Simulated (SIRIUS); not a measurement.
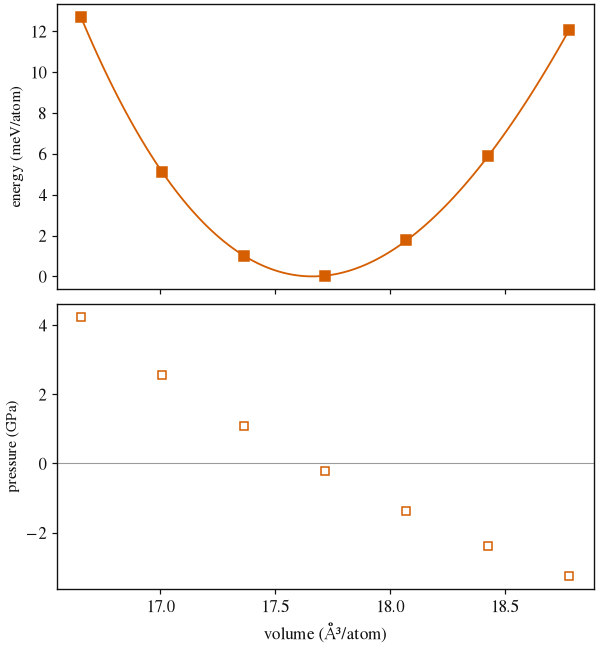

Plotted: energy and pressure against volume for Ga, space group I4/mmm (No. 139).

Cell as given: a = 3.029 Å, b = 3.029 Å, c = 3.029 Å, α = 125.61°, β = 125.61°, γ = 80.54°; 1 atom.

Computed with SIRIUS 7.10.0: plane-wave DFT, no spin polarisation; energies at scaled volumes of the given cell, shape and fractions fixed, counted from the fit's minimum, third-order Birch-Murnaghan fit. Level: PBEsol.

- k mesh: 13×13×13
- occupations: Fermi–Dirac
- smearing width: 0.05 eV
- potentials: dojo sr pbesol 0.4.1 standard
- wave cutoff: 1102 eV
- density cutoff: 4408 eV

Q: Give the fitted equation-of-state parameters.

A: A third-order Birch–Murnaghan fit gives V0 = 17.66 Å³/atom, B0 = 62.3 GPa and B′ = 5.5.

Q: Read off the course of the pressure.

A: It falls from 4.24 GPa at volume 16.66 Å³/atom to −3.25 GPa at 18.78 Å³/atom, and changes sign near 17.66 Å³/atom.

Keep in mind: the atomic fractions, and in a volume scan the shape, are frozen while scaling, which makes layered, chain and framework solids too stiff.

The computed values:

```json
{"volume (Å³/atom)": "16.66", "energy (meV/atom)": "12.68", "pressure (GPa)": "4.24"}
{"volume (Å³/atom)": "17.01", "energy (meV/atom)": "5.11", "pressure (GPa)": "2.57"}
{"volume (Å³/atom)": "17.36", "energy (meV/atom)": "1.02", "pressure (GPa)": "1.08"}
{"volume (Å³/atom)": "17.72", "energy (meV/atom)": "0.02", "pressure (GPa)": "-0.23"}
{"volume (Å³/atom)": "18.07", "energy (meV/atom)": "1.76", "pressure (GPa)": "-1.38"}
{"volume (Å³/atom)": "18.43", "energy (meV/atom)": "5.87", "pressure (GPa)": "-2.38"}
{"volume (Å³/atom)": "18.78", "energy (meV/atom)": "12.05", "pressure (GPa)": "-3.25"}
```

The PBEsol equation of state behind this took 6.4 min on one thread of Arm Neoverse V2. The host was shared with other jobs, which can slow a run.
